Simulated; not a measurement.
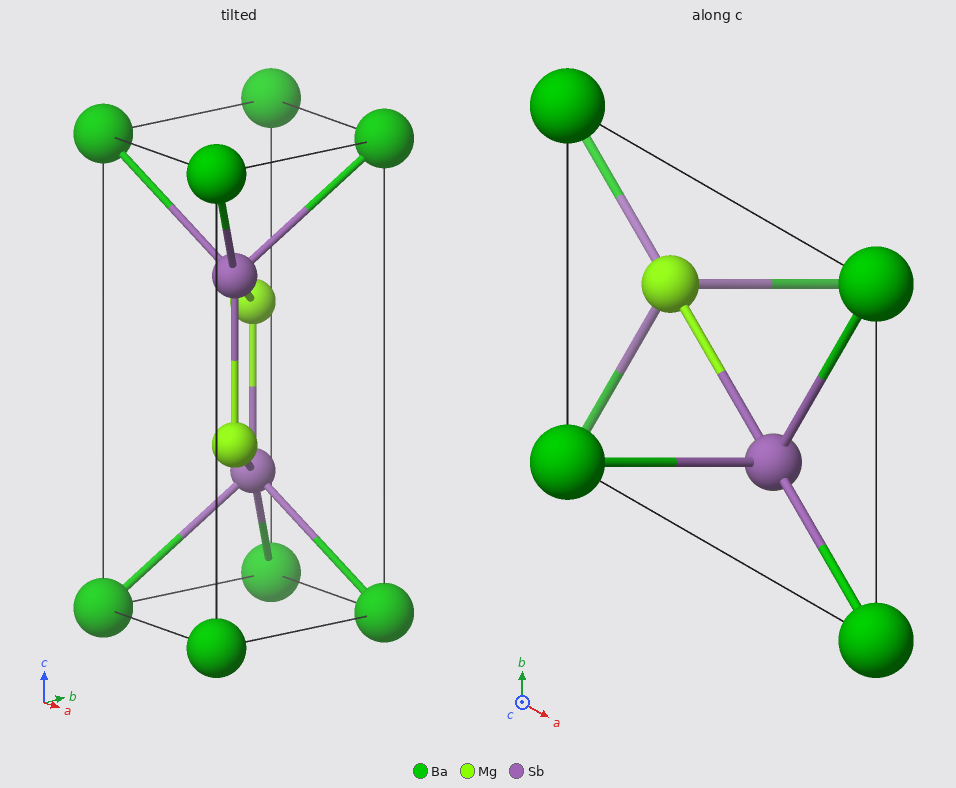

This ball-and-stick model is shown slightly off an axis and along the c axis. Atoms at the boundary of the conventional unit cell (the box) are drawn once for each face, edge or corner they touch.

Cell parameters: a = 4.770 Å, b = 4.770 Å, c = 8.100 Å, α = 90.00°, β = 90.00°, γ = 120.00°.

A stick is drawn for Ba–Sb up to 4.42 Å, Mg–Sb up to 3.64 Å (cut-off distances).

**Work out the formula from the picture.**

BaMg$_{2}$Sb$_{2}$. The cell holds 1 Ba, 2 Mg, 2 Sb, counting shared atoms by their share.

**What is the name of this structure type?**

CaAl₂Si₂ type.

**How do the bonded atoms link up through the crystal?**

With all bonds counted the structure is a three-dimensional framework. Leaving out the bonds to Ba, what remains is MgSb layers parallel to (001).

Provenance: a structure as deposited in the Crystallography Open Database. Earlier steps of the study may have refined or changed the cell and positions. It went into a calculation with the program.

The RPBE single point behind this (5 atoms in its input) needed 11 s on one thread (processor not recorded). Launch command: `dft run input.yaml --threads 1 --pin off --max-ram 1331MiB --backend cpu --events-out ev --progress --plain --runs-dir out`. The program was a development build.
